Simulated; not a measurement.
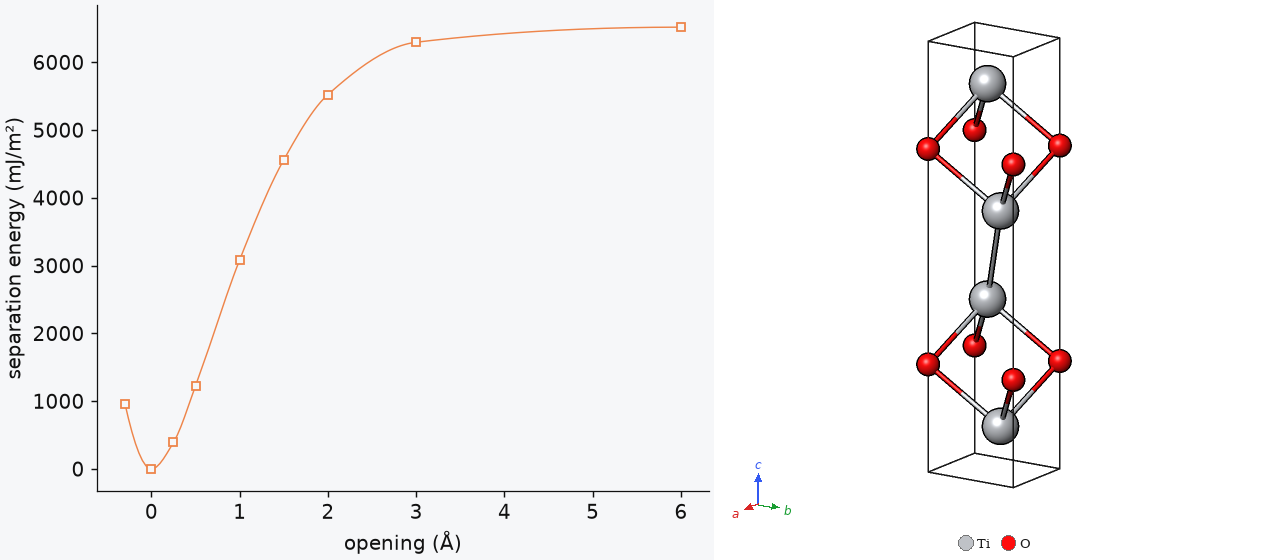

The picture above shows the separation energy against opening for Ti₂O, space group P-3m1 (No. 164). The cell is drawn beside the plot.

Structure:
```yaml
crystal:
  lattice:
    - [-1.47572, -2.55602, 0.00000]
    - [1.47572, -2.55602, 0.00000]
    - [0.00000, 0.00000, 9.62801]
  atoms:
    - { symbol: Ti, position: [0.33333, 0.33333, 0.88444] }
    - { symbol: Ti, position: [0.33333, 0.33333, 0.38444] }
    - { symbol: Ti, position: [0.66667, 0.66667, 0.11556] }
    - { symbol: Ti, position: [0.66667, 0.66667, 0.61556] }
    - { symbol: O, position: [0.00000, 0.00000, 0.25000] }
    - { symbol: O, position: [0.00000, 0.00000, 0.75000] }
```

Method: rigid opening of a crystal across a plane by lengthening cell vector c along the normal, one cut a cell, unrelaxed, by plane-wave density functional theory with PAW datasets, free energies less that of the undisturbed cell; scalar-relativistic. Level: r2SCAN, no spin polarisation.

```
          setting                          value
      wave cutoff                         500 eV
           k mesh                        18×18×5
      occupations                       Gaussian
   smearing width                        0.15 eV
          k shift         (0, 0, 0) (mesh steps)
            start                        relaxed
height of the cut  0 (fraction of cell vector c)
```

From this curve and the settings, what does the calculation give for the traction at the same points?

The traction goes from −73 GPa at opening −0.30 Å to 0 GPa at 6.00 Å, not monotonically, with a high of 37 GPa at 0.50 Å.

```
opening (Å)  traction (GPa)
      -0.30             -73
       0.00               0
       0.25              27
       0.50              37
       1.00              35
       1.50              24
       2.00              14
       3.00               3
       6.00               0
```

Caveats: no spin polarisation, a magnetic state may lie lower.

Timing: 9 of the runs behind this (r2SCAN single point; inputs of 6 atoms) took 20 to 44 s of wall time each (median 29 s), on 2 threads of virtual AMD Turin (Zen 5). Launch command: `dft run input.yaml --threads 2 --pin off --max-ram 5120MiB --backend cpu --events-out ev --progress --plain --runs-dir out`. The hosts were shared, and the program was a development build.
